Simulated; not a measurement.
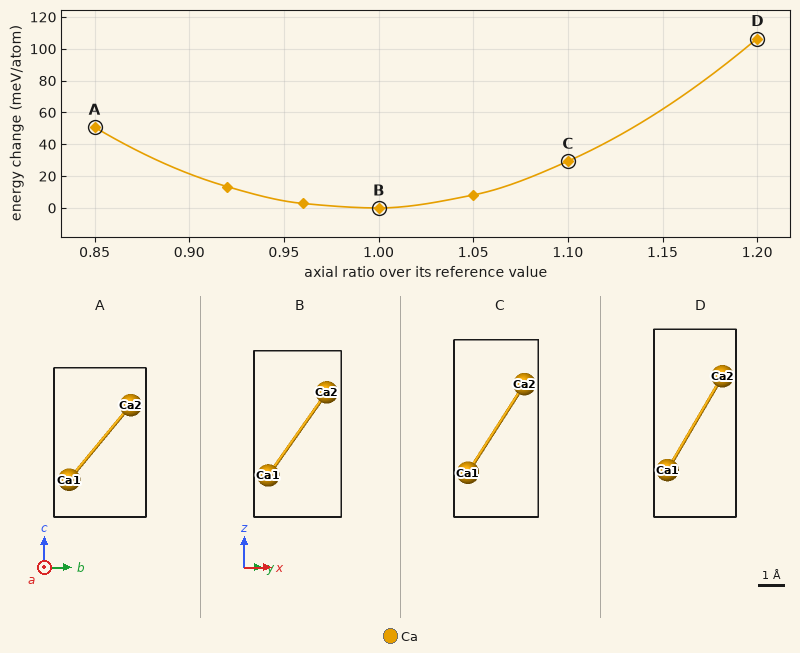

Energy scan for solid Ca (Cmcm), in which the ratio of the cell's length along z to its lengths across, counted as 1 for the reference, is changed at fixed volume (a c/a path), with the atoms kept at their fractional coordinates. x, y and z are the Cartesian axes of the input. The lettered frames are marked on the plot. The picture is a ball-and-stick view of the cell of the calculation, repeated 2 × 1 × 1 with one cell outlined, seen along the a axis.

Computed with DFT PBEsol, scalar-relativistic, plane waves, PAW. Set-up: plane-wave cutoff 420 eV; k-point mesh 16 × 16 × 8; occupations gaussian; smearing width 0.15 eV; no spin polarisation. Energies (free energies at the smearing named) are counted from the cell as listed in its source, which wasn't relaxed.

> Read off the main features of the energy profile.

The lowest computed point lies at the relative ratio 1.00 (0.0 meV/atom). At the ends of the scan the energy is 50.7 meV/atom (0.85) and 106.5 meV/atom (1.20). The unrelaxed reference is under a pressure of −1.1 GPa. The distortion keeps the space group Cmcm. At the relative ratio 1.20 the cell of the drawing goes a 3.926 → 3.695 Å, b 3.926 → 3.695 Å, c 6.509 → 7.350 Å.

Run times: 7 of the runs behind this (PBEsol single point; inputs of 2 atoms) needed 12 to 14 s of wall time each (median 12 s), on one thread (processor not recorded). The program was a development build.
